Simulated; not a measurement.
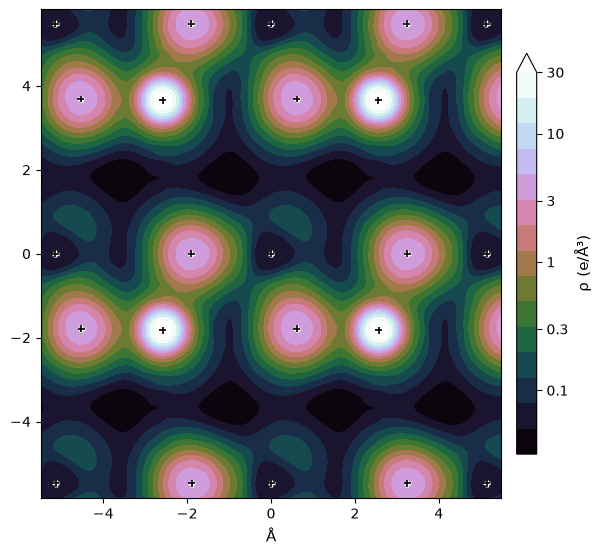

The valence pseudo-density on a plane through atoms (crosses mark nuclei in the plane).

Computed with an electronic-structure code, DFT r2SCAN, scalar-relativistic, plane waves, PAW.

Candidates:
A. AlGa$_{3}$N$_{4}$, a = 5.14 Å, b = 3.16 Å, c = 5.48 Å, α = 90.00°, β = 90.04°, γ = 90.00°. Space group Pm; a cell that goes back to a database of computed crystals (as listed there, or changed since), not necessarily the ambient phase.
B. HfS$_{3}$, a = 5.14 Å, b = 3.61 Å, c = 9.23 Å, α = 90.00°, β = 97.45°, γ = 90.00°. Space group P2₁/m; a cell that goes back to a database of computed crystals (as listed there, or changed since), not necessarily the ambient phase.
C. SiC, a = 3.08 Å, b = 3.08 Å, c = 15.09 Å, α = 90.00°, β = 90.00°, γ = 60.00°. Space group F-43m.

Question: Which candidate gave the map?

Answer: Candidate A: AlGa$_{3}$N$_{4}$ on the (010) plane of the conventional cell, which holds Al, Ga and N. Al–N (1.89 Å): ρ at the midpoint is about 0.7 e/Å³. Ga–N (1.95 Å): ρ is about 0.76 e/Å³ halfway.

Wall-clock times: r2SCAN single point (12 atoms), 9.2 s; r2SCAN cell relaxation (2 runs, 8 atoms), 2.4 to 2.8 min each. They ran on 2 threads of various AMD EPYC and Arm Neoverse processors. This isn't a like-for-like benchmark. The hosts were shared with other jobs. The program was a development build.
